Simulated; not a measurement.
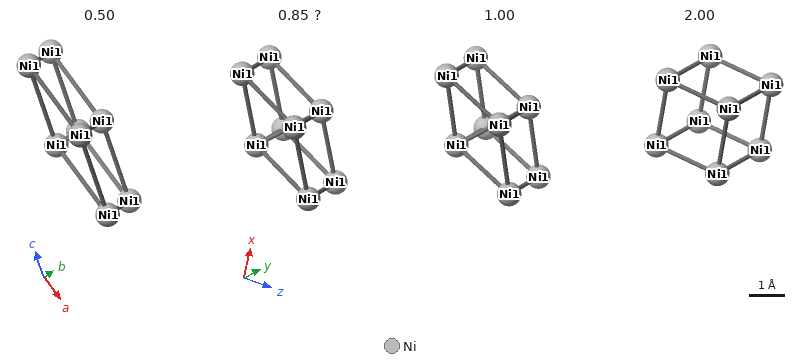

A scan of solid Ni (Im-3m): the ratio of the cell's length along [111] to its lengths across, counted as 1 for the reference, is changed at fixed volume (a trigonal path), with the atoms kept at their fractional coordinates. x, y and z are the Cartesian axes of the input. Style: ball-and-stick. Shown: the cell of the calculation, slightly off an axis.

The calculation used an electronic-structure code, DFT PBEsol, scalar-relativistic, plane waves, PAW. Settings: plane-wave cutoff 420 eV; k-point mesh 26 × 26 × 26; occupations gaussian; smearing width 0.15 eV; collinear spin. Energies (free energies at the smearing named) are counted from the cell as listed in its source, which wasn't relaxed.

| axial ratio over its reference value | energy change (meV/atom) |
| --- | --- |
| 0.50 | 7217 |
| 0.60 | 3195 |
| 0.71 | 1169 |
| 0.85 | ? |
| 1.00 | 0 |
| 1.20 | 182 |
| 1.41 | 460 |
| 2.00 | 772 |

### Fill in the missing row.

A straight line between the two neighbours gives 605 meV/atom. A cubic through the four nearest rows (0.60, 0.71, 1.00, 1.20) gives, with Lagrange weights, (−0.2784)(3195) + (0.8397)(1169) + (0.5280)(0) + (−0.0893)(182) = 76 meV/atom. The calculation gives 226 meV/atom, so the cubic is 150 meV/atom too low and the straight line 379 meV/atom too high, as the curve bends upwards here.

The whole profile:

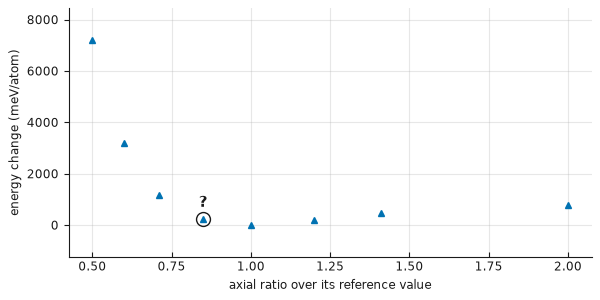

Run times: 8 of the runs behind this (PBEsol single point) took 20 s to 2.3 min of wall time each (median 83 s), on one thread of Intel Xeon Platinum 8259CL (Skylake/Cascade Lake) or Intel Xeon at 2.7 GHz. Launch command: `dft run input.yaml --threads 1 --pin off --max-ram 2560MiB --backend cpu --events-out ev --progress --plain --runs-dir out`. The hosts were shared, so the times are rough. The program was a development build.
